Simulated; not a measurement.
## Run report: Si4C4F, single-point calculation

System: Si4C4F (slab, 9 atoms in the cell).
Method: DFT, PBE, plane waves, PAW, PAW set soft_1.

The structure derives from an entry of the Crystallography Open Database.

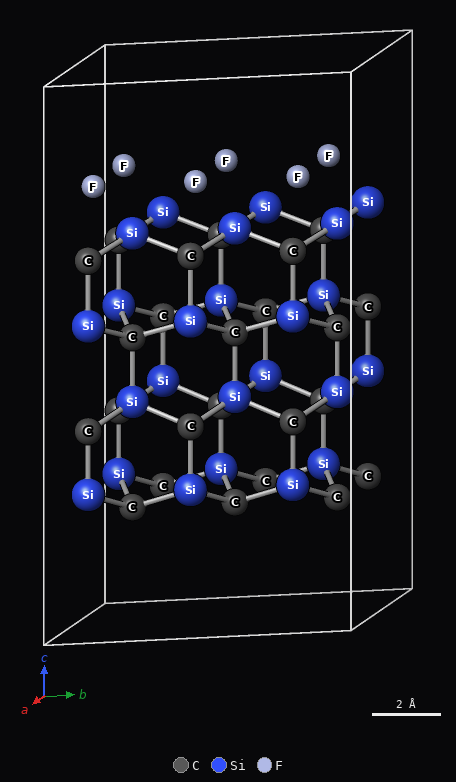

The structure as given in the input (ball-and-stick view of the 2 × 3 repeat of the cell, with the vacuum cut short, seen slightly off an axis). An atom can appear more than once, as a periodic image.

### Input file
```yaml
crystal:
  lattice:
    - [3.0920147208, 0.0, 0.0]
    - [-1.5460073604, 2.6777632971, 0.0]
    - [0.0, 0.0, 23.7337106667]
  atoms:
    - { symbol: C, position: [0.3333333333, 0.6666666667, 0.1685366463], spin: 2.0 }
    - { symbol: Si, position: [0.6666666667, 0.3333333333, 0.1950728568] }
    - { symbol: C, position: [0.6666666667, 0.3333333333, 0.2754272413] }
    - { symbol: Si, position: [0.3333333333, 0.6666666667, 0.3019634518] }
    - { symbol: C, position: [0.3333333333, 0.6666666667, 0.3835926047] }
    - { symbol: Si, position: [0.6666666667, 0.3333333333, 0.4085741933] }
    - { symbol: C, position: [0.6666666667, 0.3333333333, 0.4915765751] }
    - { symbol: Si, position: [0.3333333333, 0.6666666667, 0.5154571419] }
    - { symbol: F, position: [0.5, 1.3333333333, 0.5813384346], spin: 1.0 }
basis:
  ecutwfc: 420
kpoints:
  mp_grid: { grid: [9, 9, 1] }
hamiltonian:
  xc: pbe
  pseudopotentials: { kind: paw, paw: { folder: soft_1 } }
scf:
  occupations: { method: gaussian, width: 0.05 }
  max_iter: 75
output:
  forces: true
  eigenvalues: true
efield:
  axis: 3
  dipole_correction: true
  ramp_width: 0.04
```

Command:
```bash
dft run input.yaml --threads 1 --pin off --max-ram 3072MiB --backend cpu --events-out ev --progress --plain --runs-dir out
```

### What the program printed
```
Error: inconsistent input (magnetization.spin_polarized): false but per-atom `spin:`, `per_species`, `initial_magnetization`, `magnetic_field`, or `spin_locking` is set
```

### What the run reported

```csv
quantity,value
outcome,refused by the program
hardware,"1 thread of Intel Xeon (Granite Rapids), 32 GiB of memory available, shared host"
```

### What went wrong

A setting was made wrong on purpose: a moment without spin polarisation (`magnetization` and `crystal.atoms[0].spin`). The program refused the input: “inconsistent input (magnetization.spin_polarized): false but per-atom `spin:`, `per_species`, `initial_magnetization`, `magnetic_field`, or `spin_locking` is set”
